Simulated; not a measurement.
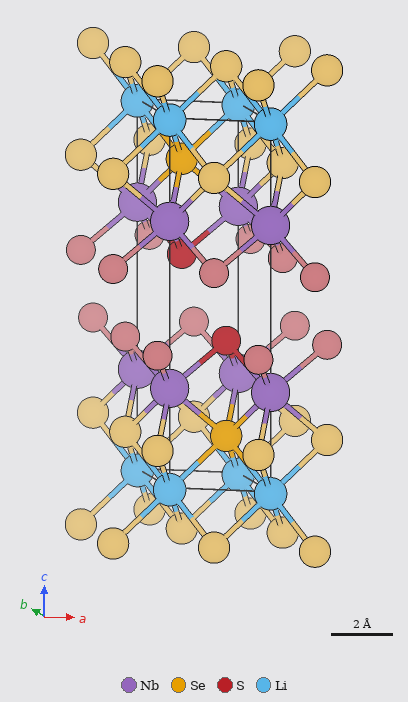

Figure 1. The input geometry (ball-and-stick view of the cell of the calculation, seen slightly off an axis; neighbours outside the cell are drawn fainter). Near neighbours in the crystal (not all of them lie inside the picture): Nb has 3 S at 2.46 Å and 3 Se at 2.61 Å; Se has 3 Li at 2.59 Å and 3 Nb at 2.61 Å; S has 3 Nb at 2.46 Å; Li has 6 Se at 2.59 Å.

Run report: LiNb2Se2S2, single-point calculation

LiNb2Se2S2 (P-3m1, 7 atoms in the cell), computed with DFT, PBE, dispersion d3bj, plane waves, PAW, spin-polarised.

The structure derives from a Materials Project entry.

**Output**
```
band count auto-derived: 47 (N_el = 73.0; filled up to band 37; 44 by the electrons, moments and atoms)
Engine: dft, x86_64-unknown-linux-gnu
Pseudopotentials: kind: paw
Pseudopotential: Nb, paw, valence charge 13, recommended cutoff 420 eV (normal), Nb.paw
Pseudopotential: Se, paw, valence charge 16, recommended cutoff 420 eV (normal), Se.paw
Pseudopotential: S, paw, valence charge 6, recommended cutoff 420 eV (normal), S.paw
Pseudopotential: Li, paw, valence charge 3, recommended cutoff 420 eV (normal), Li.paw
Functional definition: PBE
  parameter kappa = 0.804
  parameter beta = 0.06672455060314922
  exchange = pbe_x(kappa = kappa, mu = beta*pi^2/3)
  correlation = pbe_c(beta = beta)
Crystal: 7 atoms, lattice volume = 124.533 Å³
Basis set: ecut = 420 eV, 2441 PW (Γ), exchange–correlation on 48×48×180 points (8 copies of the dense FFT grid, shifted against one another)
Bands: 47, of which v1, the nominal top of the filled ones, is band 37 counted from 1 (36 counted from 0)
Symmetry: 12 space group operations
Space group: P-3m1 (ITA 164), of the structure as read, at distance tolerance 5.0e-5 Å
k-points: 69 of 576
Non-local potential: Nb, projectors of the file, l = 0: 3, l = 1: 2, l = 2: 2, l = 3: 1
Non-local potential: Se, projectors of the file, l = 0: 2, l = 1: 2, l = 2: 3, l = 3: 1
Non-local potential: S, projectors of the file, l = 0: 2, l = 1: 2, l = 2: 2
Non-local potential: Li, projectors of the file, l = 0: 3, l = 1: 2, l = 2: 1
PAW form: soft (Blöchl's): semilocal exchange-correlation on the pseudo side does not see the compensation charge
PAW one-centre angular grid: Nb, 590 points (default); XC on 64 Gauss nodes
PAW one-centre angular grid: Se, 590 points (default); XC on 64 Gauss nodes
PAW one-centre angular grid: S, 110 points (default); XC on 64 Gauss nodes
PAW one-centre angular grid: Li, 110 points (default); XC on 64 Gauss nodes
Initial density: superposition of atomic densities (chi_scale 0.1, normalization cell, long waves kept (reshape's long-wave potential 0.07 eV rms))
Initial wavefunctions: pseudopotential atomic-orbital guess
Functional: x = pbe(κ = 0.804, μ = 0.2195149727645171), c = pbe(β = 0.06672455060314922)
SCF iter   1: F=—  HF=-22063.602826 eV  |F-HF|=—  |Δ(HF+E_count)|=         —  Δρ=2.29e-2 (↑2.29e-2 ↓2.29e-2)  dr2=6.89e0  dr2_m=0.00e0  M=0.000 μB ∫|m|=0.000 μB  β_m=0.30  ethr=3.10e-3  ⟨swp⟩=6.9  Hψ=13670  notcnv=0
preconditioner: auto → Kerker (q_TF=auto, 2.496 Å⁻¹)  [metal: Δε(μ)=0.015 eV  Ē_g=8.633 eV  σ=0.100 eV  W_gap=0.09  n_scr=38 (ndim 8)  ℏωp=19.7 eV  f_vac=0.000  D(μ)=3.73/eV (n_scr^D=26)]
spin=Collinear: Kerker preconditioning applied to the charge; magnetization (m = ρ↑ − ρ↓) channel mixes plain (no charge-response kernel on spin).
SCF iter   2: F=—  HF=-22062.993283 eV  |F-HF|=—  |Δ(HF+E_count)|=   6.10e-1  Δρ=1.69e-2 (↑1.69e-2 ↓1.69e-2)  dr2=3.70e0  dr2_m=0.00e0  M=0.000 μB ∫|m|=0.000 μB  β_m=0.65  ethr=3.10e-3  ⟨swp⟩=2.0  Hψ=4323  notcnv=0  defer=123
SCF iter   3: F=—  HF=-22059.752977 eV  |F-HF|=—  |Δ(HF+E_count)|=    3.24e0  Δρ=2.33e-2 (↑2.33e-2 ↓1.99e-2)  dr2=6.58e-1  dr2_m=5.02e-1  M=3.029 μB ∫|m|=3.036 μB  ethr=3.10e-3  ⟨swp⟩=2.1  Hψ=4600  notcnv=0  defer=123
Mixer restart at iter 3: flushing history
SCF iter   4: F=—  HF=-22061.935209 eV  |F-HF|=—  |Δ(HF+E_count)|=         —  Δρ=1.57e-2 (↑1.36e-2 ↓1.57e-2)  dr2=3.20e-1  dr2_m=2.27e-1  M=0.775 μB ∫|m|=0.954 μB  β_m=0.65  ethr=9.01e-4  ⟨swp⟩=3.5  Hψ=11693  notcnv=0  defer=402
SCF iter   5: F=—  HF=-22062.099534 eV  |F-HF|=—  |Δ(HF+E_count)|=   1.64e-1  Δρ=6.85e-3 (↑6.60e-3 ↓6.85e-3)  dr2=1.24e-1  dr2_m=4.39e-2  M=0.663 μB ∫|m|=0.763 μB  β_m=0.82  ethr=4.38e-4  ⟨swp⟩=2.1  Hψ=8897  notcnv=0  defer=302
SCF iter   6: F=—  HF=-22062.149408 eV  |F-HF|=—  |Δ(HF+E_count)|=   4.99e-2  Δρ=2.78e-3 (↑1.81e-3 ↓2.78e-3)  dr2=4.97e-2  dr2_m=4.23e-3  M=0.379 μB ∫|m|=0.429 μB  β_m=0.80  ethr=1.70e-4  ⟨swp⟩=3.0  Hψ=11557  notcnv=0  defer=302
SCF iter   7: F=—  HF=-22062.152766 eV  |F-HF|=—  |Δ(HF+E_count)|=   3.36e-3  Δρ=1.09e-3 (↑1.09e-3 ↓1.06e-3)  dr2=9.09e-3  dr2_m=8.69e-4  M=0.206 μB ∫|m|=0.235 μB  β_m=0.85  ethr=6.81e-5  ⟨swp⟩=2.0  Hψ=11031  notcnv=0  defer=302
SCF iter   8: F=—  HF=-22062.156083 eV  |F-HF|=—  |Δ(HF+E_count)|=   3.32e-3  Δρ=3.83e-4 (↑3.83e-4 ↓2.70e-4)  dr2=9.17e-4  dr2_m=7.29e-5  M=0.042 μB ∫|m|=0.049 μB  β_m=0.92  ethr=1.25e-5  ⟨swp⟩=2.0  Hψ=9078  notcnv=0  defer=302
Mixer restart at iter 8: flushing history
SCF iter   9: F=—  HF=-22062.156435 eV  |F-HF|=—  |Δ(HF+E_count)|=         —  Δρ=7.09e-5 (↑7.09e-5 ↓7.09e-5)  dr2=3.82e-4  dr2_m=0.00e0  M=0.000 μB ∫|m|=0.000 μB  β_m=0.92  ethr=1.26e-6  ⟨swp⟩=4.2  Hψ=6910  notcnv=0  defer=137
SCF iter  10: F=—  HF=-22062.156423 eV  |F-HF|=—  |Δ(HF+E_count)|=   1.27e-5  Δρ=4.93e-5 (↑4.93e-5 ↓4.93e-5)  dr2=1.06e-4  dr2_m=0.00e0  M=0.000 μB ∫|m|=0.000 μB  β_m=0.80  ethr=5.23e-7  ⟨swp⟩=2.0  Hψ=4485  notcnv=0  defer=137
SCF iter  11: F=—  HF=-22062.156415 eV  |F-HF|=—  |Δ(HF+E_count)|=   7.40e-6  Δρ=2.93e-5 (↑2.93e-5 ↓2.93e-5)  dr2=9.19e-5  dr2_m=0.00e0  M=0.000 μB ∫|m|=0.000 μB  β_m=0.72  ethr=1.45e-7  ⟨swp⟩=2.0  Hψ=4662  notcnv=0  defer=137
SCF iter  12: F=—  HF=-22062.156411 eV  |F-HF|=—  |Δ(HF+E_count)|=   4.75e-6  Δρ=1.17e-5 (↑1.17e-5 ↓1.17e-5)  dr2=4.40e-6  dr2_m=0.00e0  M=0.000 μB ∫|m|=0.000 μB  β_m=0.70  ethr=1.26e-7  ⟨swp⟩=2.3  Hψ=4134  notcnv=0  defer=137
SCF iter  13: F=—  HF=-22062.156410 eV  |F-HF|=—  |Δ(HF+E_count)|=   5.57e-7  Δρ=7.23e-6 (↑7.23e-6 ↓7.23e-6)  dr2=5.86e-7  dr2_m=0.00e0  M=0.000 μB ∫|m|=0.000 μB  β_m=0.85  ethr=6.03e-9  ⟨swp⟩=1.9  Hψ=3470  notcnv=0  defer=137
SCF iter  14: F=-22062.156410 eV  HF=-22062.156410 eV  |F-HF|=1.26e-8  |Δ(HF+E_count)|=   7.66e-8  Δρ=1.92e-6 (↑1.92e-6 ↓1.92e-6)  dr2=4.91e-8  dr2_m=0.00e0  M=0.000 μB ∫|m|=0.000 μB  ethr=1.37e-10  ⟨swp⟩=9.2  Hψ=13441  notcnv=0
SCF 1 converged in 14 iterations: F = -22062.156410 eV  dr2 = 4.91e-8
  greatest PAW one-centre occupation: 1.000 electrons in one spin orbital (limit 2), on the Se atom at site 3 (counted from 0), in its partial waves of l = 2
```

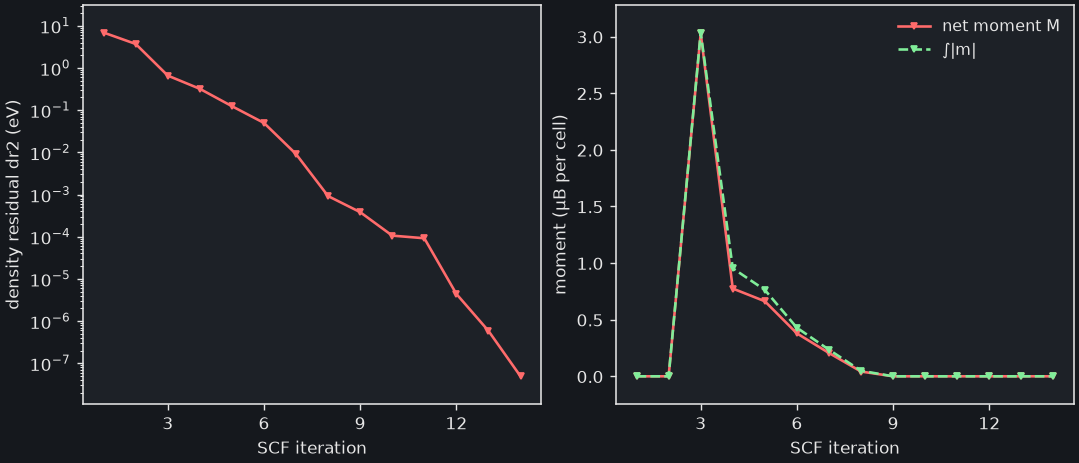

Figure 2. Convergence of the self-consistent field: density residual dr2 and magnetic moment against the SCF iteration. The residual falls at every step. The net moment starts and ends at 0.0 μB per cell, with excursions between 0.0 and 3.0 on the way, and ∫|m| falls to zero.

```
SCF converged after 14 iterations
Magnetization: 0.0000 μB (36.5000 up, 36.5000 down)
Absolute magnetization: 0.0000 μB (∫|ρ↑−ρ↓|)
Spin contamination: 0.0000 ħ² per cell (⟨S²⟩ above its minimum at these occupations)
Per-site moments (μB) at R_I (Å): [(0.0, 1.0145672048129026), (0.0, 1.0145672048129026), (0.0, 1.067879965820626), (0.0, 1.067879965820626), (0.0, 1.0145672048129026), (0.0, 1.0145672048129026), (0.0, 1.067879965820626)]
Free energy (F): -22062.156410 eV
Harris-Foulkes:  -22062.156410 eV  (|F-HF|=1.26e-8)
Internal energy: -22062.135978 eV  (E = F + TS)
E sigma→0 (E₀):  -22062.146194 eV
Entropy (-TS):   -0.020433 eV (-2.919 meV/atom)
Fermi energy:    11.159612 eV
--- Per-component energies (eV) ---
  E_band       = -1013.257986
  E_kinetic    = 1268.070919
  E_local      = -8554.209746  (includes V_loc(G=0)·N_el)
  E_nonlocal   = -930.896239
  E_hartree    = 3908.785830
  E_xc         = -768.723595
  E_vxc        = -816.884303  (∫ρ·V_xc dr)
  E_paw        = -11189.558250  (= ΣΔE_a)
  E_vpaw       = 203.101606  (= ΣTr[D̂ρ^β])
  E_aug_tail   = -0.001091  (compensation charges beyond the density's cutoff)
  E_ewald      = -5792.428753
  E_disp       = -3.175052  (pairwise vdW)
  E_smearing   = -0.020433  (= −TS)
  E_closure    = 0.000000  (closes the sum)
  Σ components = -22062.156410   (vs F -22062.156410, Δ=0.00e0)
--- Forces (eV/Å), atoms counted from 1 ---
  atom   1  Nb     0.00000000     0.00000000    -0.00182565
  atom   2  Nb    -0.00000000    -0.00000000     0.00182565
  atom   3  Se     0.00000000     0.00000000     0.00096553
  atom   4  Se     0.00000000     0.00000000    -0.00096553
  atom   5  S      0.00000000     0.00000000     0.00423838
  atom   6  S      0.00000000    -0.00000000    -0.00423838
  atom   7  Li     0.00000000    -0.00000000     0.00000000
  max |Σ_I F_I| component: 5.32e-17 eV/Å
--- Stress (GPa, compression-positive) ---
       -0.004343       0.000000       0.000000
        0.000000      -0.004343      -0.000000
       -0.000000       0.000000      -0.020861
  P = ⅓ Tr σ = -0.0098 GPa (-0.098 kbar)
--- Band table (eV; the first three rows and the last of 138) ---
  k-point 0 ↑: bands = ["-43.9093", "-43.9093", "-36.5288", "-36.5288", "-36.5288", "-36.5288", "-36.5215", "-36.5215", "-36.5215", "-36.5215", "-36.5145", "-36.5143", "-35.1631", "-20.0790", "-20.0786", "-19.8555", "-19.8555", "-19.8555", "-19.8555", "-3.3762", "-3.1113", "-2.0749", "-1.4147", "4.8639", "6.1929", "7.7399", "8.5153", "8.5153", "8.5864", "8.5864", "9.6991", "9.6991", "9.7193", "9.7193", "10.0365", "11.3371", "12.5559", "13.4564", "13.4564", "13.5643", "13.5643", "13.9121", "13.9121", "14.1961", "14.1961", "15.7374", "16.0083"]
  k-point 1 ↑: bands = ["-43.9093", "-43.9093", "-36.5288", "-36.5288", "-36.5288", "-36.5288", "-36.5215", "-36.5215", "-36.5215", "-36.5215", "-36.5145", "-36.5143", "-35.1631", "-20.0790", "-20.0786", "-19.8555", "-19.8555", "-19.8555", "-19.8555", "-3.3543", "-3.1474", "-2.0340", "-1.4445", "4.9989", "5.8801", "8.1388", "8.5179", "8.5179", "8.5835", "8.5835", "9.6580", "9.7017", "9.7017", "9.7173", "9.7173", "11.5115", "12.5437", "13.4548", "13.4548", "13.5684", "13.5684", "13.8971", "13.8971", "14.2099", "14.2099", "15.7841", "15.9756"]
  k-point 2 ↑: bands = ["-43.9093", "-43.9093", "-36.5288", "-36.5288", "-36.5288", "-36.5288", "-36.5215", "-36.5215", "-36.5215", "-36.5215", "-36.5145", "-36.5143", "-35.1631", "-20.0790", "-20.0786", "-19.8555", "-19.8555", "-19.8555", "-19.8555", "-3.3225", "-3.1927", "-1.9899", "-1.4781", "5.3380", "5.4099", "8.5207", "8.5207", "8.5803", "8.5803", "8.8097", "8.9999", "9.7053", "9.7053", "9.7141", "9.7141", "11.6487", "12.5296", "13.4537", "13.4537", "13.5719", "13.5719", "13.8836", "13.8836", "14.2224", "14.2224", "15.8825", "15.8914"]
  k-point 68 ↓: bands = ["-43.8784", "-43.8784", "-36.5274", "-36.5274", "-36.5272", "-36.5271", "-36.5224", "-36.5219", "-36.5219", "-36.5215", "-36.5128", "-36.5128", "-35.1575", "-20.0981", "-20.0981", "-20.0487", "-20.0487", "-19.9996", "-19.9995", "-1.6502", "-1.6502", "-0.9750", "-0.9750", "5.8470", "5.8470", "6.2771", "6.3206", "6.9120", "6.9120", "7.1669", "7.1669", "7.7559", "8.3734", "8.9202", "8.9202", "11.3562", "11.3562", "12.9104", "12.9154", "13.5917", "13.5917", "15.0585", "15.0585", "15.5631", "15.5631", "16.9914", "17.5606"]
```

The run was set up as follows.

**Input**
```yaml
crystal:
  lattice:
    - [3.4007167575, 0.0, 0.0]
    - [-1.7003583788, 2.9451071031, 0.0]
    - [0.0, 0.0, 12.4340233689]
  atoms:
    - { symbol: Nb, position: [0.0, 0.0, 0.2686322771] }
    - { symbol: Nb, position: [0.0, 0.0, 0.7205114243] }
    - { symbol: Se, position: [0.3333333333, 0.6666666667, 0.8588729044] }
    - { symbol: Se, position: [0.6666666667, 0.3333333333, 0.130270797] }
    - { symbol: S, position: [0.6666666667, 0.3333333333, 0.3877708333] }
    - { symbol: S, position: [0.3333333333, 0.6666666667, 0.6013728681] }
    - { symbol: Li, position: [0.0, 0.0, -0.0054281493] }
basis:
  ecutwfc: 420
kpoints:
  mp_grid: { grid: [12, 12, 4] }
hamiltonian:
  xc: pbe
  dispersion: d3bj
scf:
  occupations: { method: gaussian, width: 0.1 }
output:
  forces: true
  eigenvalues: true
  stress: true
magnetization:
  spin_polarized: true
```

Run as:
```bash
dft run input.yaml --threads 2 --pin off --max-ram 5120MiB --backend cpu --events-out ev --progress --plain --runs-dir out
```

**Results in brief**

```json
{"quantity": "outcome", "value": "converged"}
{"quantity": "space group (tolerance 0.01 Å)", "value": "P-3m1 (164)"}
{"quantity": "electrons treated", "value": "73"}
{"quantity": "free energy", "value": "−22062.1564 eV"}
{"quantity": "Fermi energy", "value": "11.160 eV"}
{"quantity": "gap on the k-point mesh", "value": "none (metallic)"}
{"quantity": "net moment of the cell", "value": "0.00 μB"}
{"quantity": "integrated absolute moment", "value": "0.00 μB"}
{"quantity": "pressure", "value": "−0.01 GPa"}
{"quantity": "largest force (length of the vector)", "value": "0.004 eV/Å"}
{"quantity": "hardware", "value": "2 threads of Intel Xeon (Granite Rapids), 16 GiB of memory available, shared host"}
{"quantity": "wall time", "value": "12 s (CPU time 23 s)"}
{"quantity": "peak memory", "value": "0.84 GiB"}
```

**Remarks**

Settings chosen away from the usual ones: magnetization set to {"spin_polarized": true}. The program warns: spin is on but no starting moments are given.
